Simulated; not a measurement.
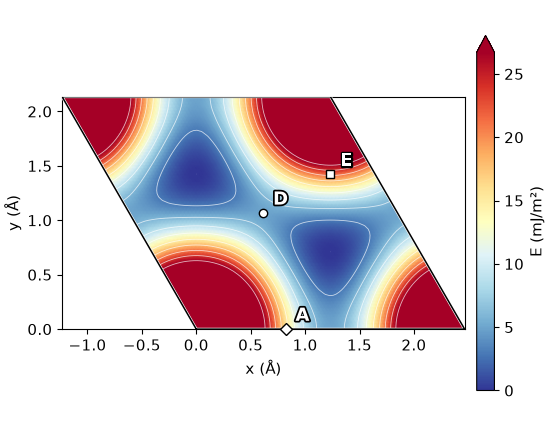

A bilayer of two C sheets (4 atoms in the cell). The upper layer of a bilayer is slid over the lower one; relaxed at each slide: nothing; the origin of the map has C3 above C1; the distance between the facing planes is held at 3.41 Å. Places are given modulo a cell vector. The map is drawn in real space over the plane of the slide. Grid: 6 × 6 points; 7 points were computed and 29 follow by symmetry. Energies are in mJ/m², from the lowest grid point. At a held distance the lowest stacking need not be the one that binds best once the distance relaxes. Theory: DFT PBE+D3(BJ), scalar-relativistic, plane waves, PAW. Settings: cutoff 420 eV, k-mesh 15×15×1, gaussian smearing 0.1 eV, no spin polarisation.

In the figure: a smooth colour map with a few white contour lines, the outline of one cell of the plane, one colour for all values above the top of the scale, lettered points. Between grid points the surface is interpolated.

Is A the lowest point of the computed grid?

No. A lies 15.8 mJ/m² above the lowest grid point, which is at (2/6, 4/6) of the cell vectors.

What kind of point is each of A, D, E: minimum, saddle, maximum or slope?

A: on a slope; D: saddle point; E: on a slope. (In these two coordinates alone; a stationary point may lie a little off the grid point.)

Rank the lettered points by energy, lowest first.

D (4.9 mJ/m²), A (15.8 mJ/m²), E (21.7 mJ/m²).

PAW datasets: the set soft_1.

Timing: the run behind this (4 atoms in its input) took 53 s (wall time) on one thread of Intel Xeon Platinum 8259CL (Skylake/Cascade Lake). Command: `dft run input.yaml --threads 1 --pin off --max-ram 3072MiB --backend cpu --events-out ev --progress --plain --runs-dir out`. The host was shared with other jobs. The program was a development build.
